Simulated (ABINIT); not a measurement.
Phonon calculation of Ga (part 4 of 4)

Ga (4 atoms in the cell); Kohn-Sham DFT of a periodic cell, LDA, HGH LDA, no spin polarisation (ABINIT 10.8.3); cutoff 380.96 eV, 8×8×8 k-mesh, fermi-dirac of 0.136 eV. The structure derives from an entry of the Crystallography Open Database.

Geometry of the input (Å; fractional positions):
```
2.2615  -3.8305  0.0000
2.2615  3.8305  0.0000
0.0000  0.0000  4.5240
Ga 0.3576  0.6498  0.4139
Ga 0.1433  0.8386  0.9164
Ga 0.6560  0.3461  0.5984
Ga 0.8513  0.1628  0.0864
```

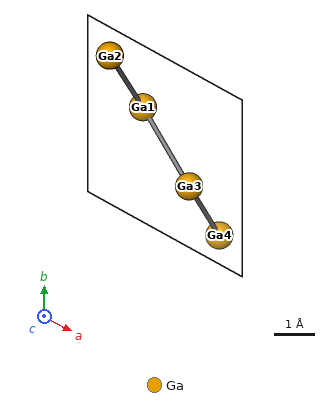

The structure (ball-and-stick view of the cell of the calculation, along the c axis; atoms are numbered from 1 in the order of the input). An atom can appear more than once, as a periodic image.

File anaddb.abo, continued
```
 DDB file with 3 blocks has been read.

================================================================================

 Treat the first list of vectors

  Phonon wavevector (reduced coordinates) :  0.00000  0.00000  0.00000
 Phonon energies in Hartree :
  -1.128068E-04  0.000000E+00  0.000000E+00  0.000000E+00  3.406562E-04
   3.782776E-04  4.140687E-04  5.361382E-04  6.599588E-04  7.059101E-04
   8.684972E-04  9.800930E-04
 Phonon frequencies in cm-1    :
  -2.475822E+01  0.000000E+00  0.000000E+00  0.000000E+00  7.476539E+01
   8.302234E+01  9.087758E+01  1.176687E+02  1.448442E+02  1.549294E+02
   1.906131E+02  2.151056E+02

 Analysis of degeneracies and characters (maximum tolerance=1.00E-06 a.u.)
 For each vibration mode, or group of modes if degenerate,
 the characters are given for each symmetry operation (see the list in the log file).
 Symmetry characters of vibration mode #   1
  1.0
 Symmetry characters of vibration mode #   2
       degenerate with vibration modes #   3 to    4
  3.0
 Symmetry characters of vibration mode #   5
  1.0
 Symmetry characters of vibration mode #   6
  1.0
 Symmetry characters of vibration mode #   7
  1.0
 Symmetry characters of vibration mode #   8
  1.0
 Symmetry characters of vibration mode #   9
  1.0
 Symmetry characters of vibration mode #  10
  1.0
 Symmetry characters of vibration mode #  11
  1.0
 Symmetry characters of vibration mode #  12
  1.0

================================================================================

 anaddb : the run completed successfully.
```

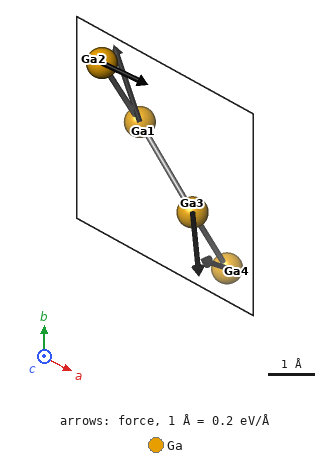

Forces on the atoms as black arrows (ball-and-stick view of the cell of the calculation, along the c axis; atoms are numbered from 1 in the order of the input). The largest act on Ga1 (0.36 eV/Å); Ga3 (0.32 eV/Å); Ga2 (0.23 eV/Å); Ga4 (0.17 eV/Å). The geometry is not a stationary point of this energy.

Results in brief

| quantity | value |
| --- | --- |
| outcome | converged |
| space group (tolerance 0.01 Å) | P1 (1) |
| electrons treated | 12 |
| free energy | −245.6849 eV |
| Fermi energy | 3.655 eV |
| gap on the k-point mesh | none (metallic) |
| pressure | −6.19 GPa |
| largest force (length of the vector) | 0.361 eV/Å |
| wall time | 17 min |
| peak memory | 0.29 GiB |

Points of doubt noted for this run: atoms not at rest. The cell is under a tension of 6.2 GPa at this level, so it is not at its volume of zero pressure.

Hardware: one thread of Intel Xeon 6975P-C (Granite Rapids). The host was shared with other jobs.
